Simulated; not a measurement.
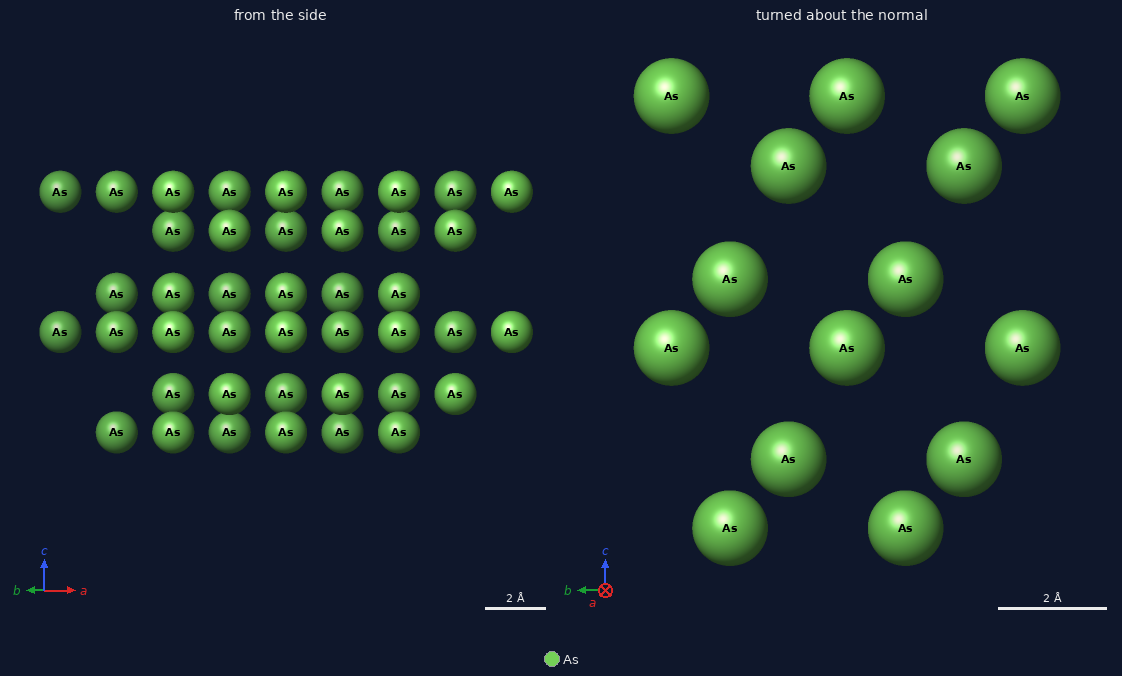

A spheres-only picture of a periodic slab, seen from the side and turned about the normal. The surface normal points up in side views; the vacuum is left out. 3×2 cells are drawn in the plane, with atoms at the edges repeated.

The cell holds 6 As. The slab was cut from bulk As (R-3m).

> What is the slab's thickness, atom centre to atom centre?

About 8 Å from the lowest to the highest atom.

> State the number of planes and their content from above.

Six planes: As / As / As / As / As / As.

> Along which plane was the crystal cut?

(0 0 1).

The calculation used DFT PBE+D3(BJ), scalar-relativistic, plane waves, PAW, with a cutoff energy of 420 eV, k-grid 9×9×1, Gaussian smearing of 0.1 eV, no spin polarisation.

> What is the work function on either side?

4.50 eV on both faces.

The structure comes from a structure based on an entry of the Crystallography Open Database, from which, or from its relaxed cell, a slab was cut. The atoms were relaxed in a fixed cell with DFT PBE+D3(BJ), scalar-relativistic, plane waves, PAW, but for three held in place.

A run of the PBE+D3(BJ) relaxation behind this (6 atoms in its input) took 35 s of wall time on one thread of Intel Xeon 6975P-C (Granite Rapids), with a peak memory of 0.59 GiB. The command was `dft run input.yaml --threads 1 --pin off --max-ram 3072MiB --backend cpu --events-out ev --progress --plain --runs-dir out`. The host was shared, and the program was a development build.
